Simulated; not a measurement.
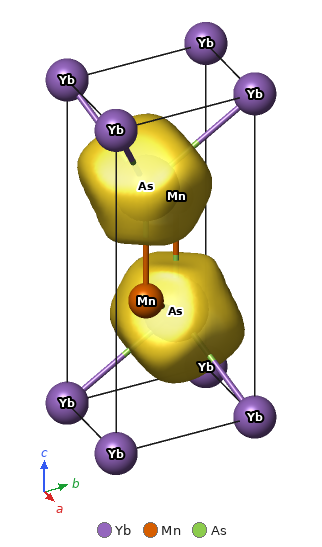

YbMn2As2. Isosurface of the electron localisation function at 0.55 (yellow), seen slightly off an axis. Only the valence region is drawn (cores and ρ < 0.01 e/Å³ removed). Sticks mark near contacts.

Space group P-3m1; the SCF solution may not be the lowest one; no Hubbard U on the f states and no spin–orbit coupling; the program warned that another magnetic order may lie lower; spin-polarised.

These are results of an electronic-structure code, DFT PBE, scalar-relativistic, plane waves, PAW, not measurements.

Core electrons are frozen (PAW), and the valence fields are smoothed inside the atomic spheres.

**Where are the electrons localised?**

The surface consists of two regions wrapped around As (the valence shell of each), counted in one cell of 5 atoms. Any copies at cell faces, edges or corners count once.

Values along some short contacts:
Mn–As (2.41 Å): the ELF is about 0.40 at the midpoint. Yb–As (2.90 Å): the ELF is about 0.20 at the midpoint and 0.10 at its lowest between the atoms.

**How are the moments arranged in this solution?**

Parallel moments (a ferromagnetic arrangement) in this solution; site moments Mn: +2.4 μB (×2) in one cell of 5 atoms, with smaller moments on other sites: Yb (up to −0.14 μB) and As (up to −0.08 μB).

The PBE cell relaxation behind this (5 atoms in its input) took 87 s (wall time) on 8 threads of Arm Neoverse V1, with a peak memory of 1 GiB. Launch command: `dft run input.yaml --threads 8 --pin off --max-ram 14336MiB --backend cpu --events-out ev --progress --plain --runs-dir out`. The host was shared, so the time is rough. The program was a development build.
